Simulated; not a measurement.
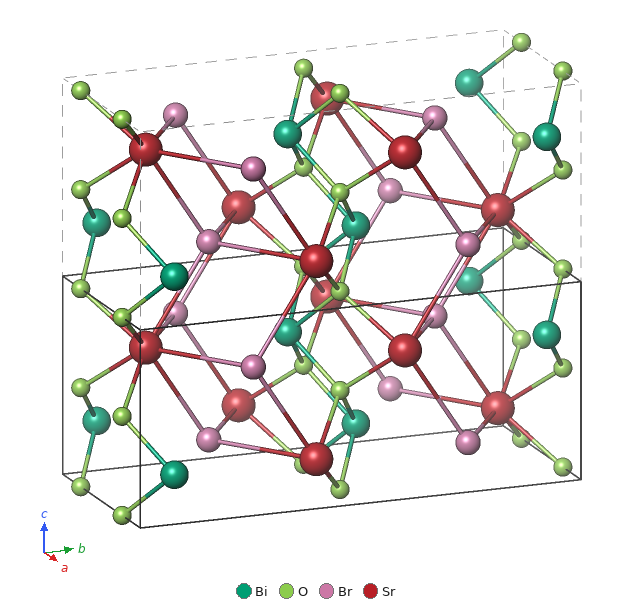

Structure drawing (ball-and-stick), viewed slightly off an axis. Shown are 1×1×2 repeats of the conventional unit cell, one of them outlined in solid lines.

Explain the picture.

Its composition is SrBiBrO₂. It belongs to space group Cmcm (No. 63) and has a base-centred orthorhombic lattice. It has 20 atoms to the cell (4 Sr, 4 Bi, 4 Br, 8 O). About every Bi there are four O. The O atoms are each bonded to two Bi and two Sr in a distorted tetrahedral arrangement. The coordination shell of Br holds four Sr in a tetrahedral arrangement. About every Sr there are four O and four Br. With all bonds counted the structure is a three-dimensional framework. Leaving out the bonds to Sr, what remains is BiO2 chains along [001].

Its origin is a structure as deposited in the Crystallography Open Database, scaled to 98.0 % of the listed volume. Cell shown after relaxation with DFT, PAW plane waves, PBE.

Run time: the run behind this (10 atoms in its input) needed 91 s of wall time on 2 threads of Arm Neoverse V2, with a peak memory of 0.62 GiB. The host was shared, so the time is rough. The program was a development build.
